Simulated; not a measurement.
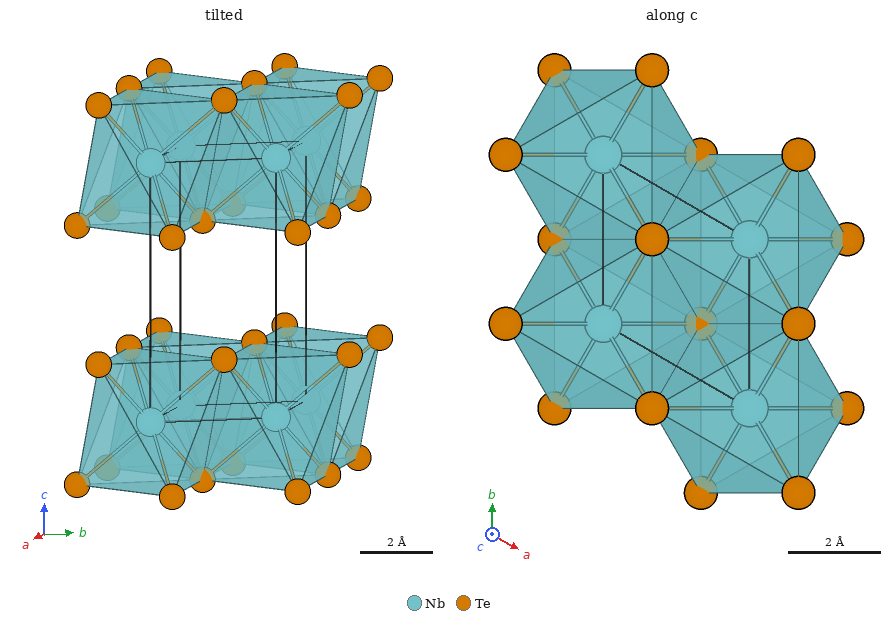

The structure above is drawn in polyhedral style and viewed slightly off an axis and along the c axis. One conventional unit cell is outlined, and atoms on its boundary appear in each equivalent place. Some neighbours outside the box are added.

NbTe2, cadmium iodide (CdI₂, 1T) type, space group P-3m1 (No. 164), a = 3.684 Å, b = 3.684 Å, c = 7.361 Å, α = 90.00°, β = 90.00°, γ = 120.00°. It goes back to a structure listed in the Materials Project. Earlier steps of the study may have refined or changed the cell and positions. It went into a calculation with the program.

This one geometry was computed with an electronic-structure code (DFT, plane waves, PAW) at three levels of theory: r2SCAN, PBE and PBE with spin-orbit coupling.

### How does the band gap change with the level of theory?

All levels give a metal.

### Collect the results in a table.

| level | cutoff (eV) | k-mesh of the run's cell | gap (eV) | pressure (GPa) |
| --- | --- | --- | --- | --- |
| r2SCAN | 500 | 12×12×8 | metal | -0.3 |
| PBE | 420 | 12×12×8 | metal | 0.0 |
| PBE with spin-orbit coupling | 420 | 12×12×8 | metal | 0.1 |

Gaps are taken on the k-mesh, the band path or extra points of each run.

Wall time of the runs with 3 atoms in the input: PBE single point, 27 s; r2SCAN single point, 43 s; PBE single point with spin-orbit coupling, 64 s. They ran on one thread of AMD EPYC 9R45 (Zen 5). This isn't a like-for-like benchmark. The hosts were shared with other jobs. The program was a development build.
